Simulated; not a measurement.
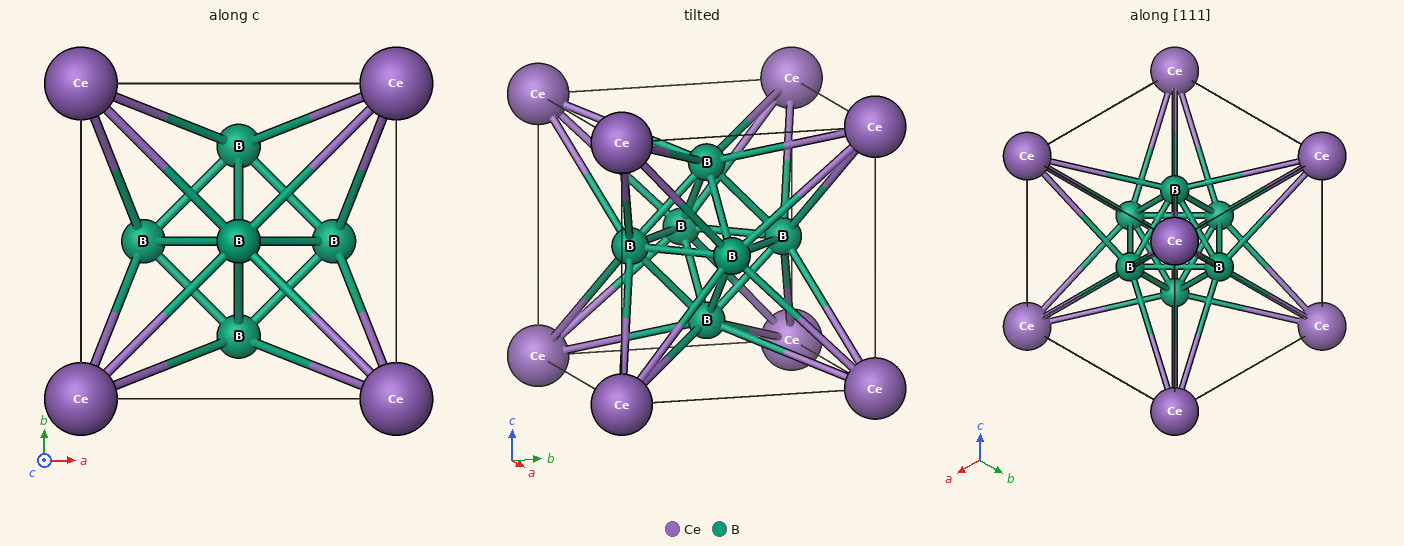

A ball-and-stick rendering, viewed along the c axis, slightly off an axis and along [111]. The parallelepiped is the conventional unit cell.

A stick is drawn for B–B up to 1.95 Å, B–Ce up to 3.74 Å (cut-off distances).

### What is the chemical formula?

CeB₆. The cell holds 1 Ce, 6 B, counting shared atoms by their share.

### State the lattice type.

Primitive cubic.

### Identify the space group.

Pm-3m (No. 221), with Ce on 1a and B on 6f.

### What is this structure type called?

CaB₆ type.

### How far does the bonding extend?

The bonds build a three-dimensional framework.

The structure is a measured structure from the Crystallography Open Database, scaled to 99.4 % of the listed volume; no relaxation was done. It went into a calculation with the program.

The run behind this (7 atoms in its input) took 35 s on one thread (processor not recorded). The program was a development build.
